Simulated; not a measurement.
A periodic structure is given below.

```
C
1.0
     2.53264    0.00000    0.00000
     0.00000    4.24750    0.00000
    -0.92428    0.00000    6.68586
C
8
Cartesian
  0.3553 2.2909 6.6168
  0.8175 1.9566 3.2739
  1.2577 0.7897 0.0356
  0.7955 3.4578 3.3785
  -0.9110 0.1672 6.6168
  -0.4489 4.0803 3.2739
  2.5240 2.9135 0.0356
  2.0618 1.3340 3.3785
```

**Describe what this structure looks like.**

The element is carbon. It belongs to space group Cc (No. 9) and has a base-centred monoclinic lattice. The cell holds eight atoms. Around each C lie three C in a distorted trigonal planar arrangement at 1.40 to 1.50 Å. The contacts within bonding distance build C layers parallel to (001).

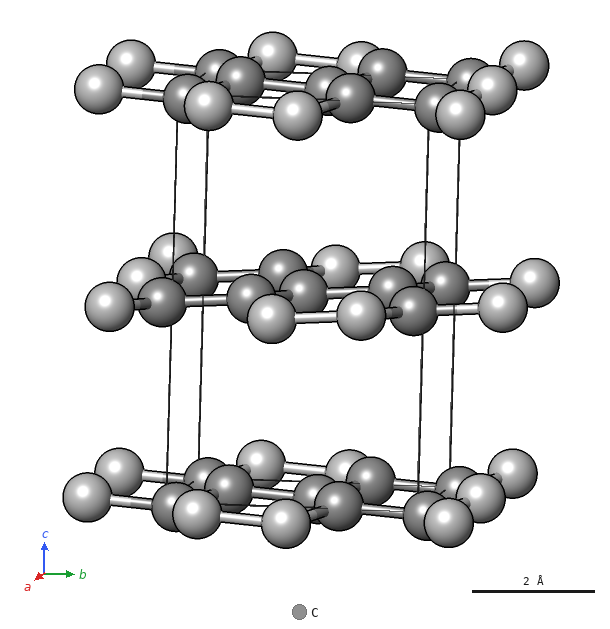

Drawn in the ball-and-stick manner and seen slightly off an axis. The outline marks the conventional unit cell. Every bond is drawn to its end, so some atoms lie outside the box, in fainter colours.

Its origin is a structure as deposited in the Crystallography Open Database. The cell was then strained or its atoms displaced on purpose. A calculation with the program used it as input.

At this level of theory the cell isn't at rest (stretched, at -9 GPa and force components up to 3.7 eV/Å), so its distances can differ from those at equilibrium, the more so the softer the solid.

The PBEsol single point behind this (4 atoms in its input) took 39 s (wall time) on one thread (processor not recorded). Command: `dft run input.yaml --threads 1 --pin off --max-ram 1331MiB --backend cpu --events-out ev --progress --plain --runs-dir out`. The program was a development build.
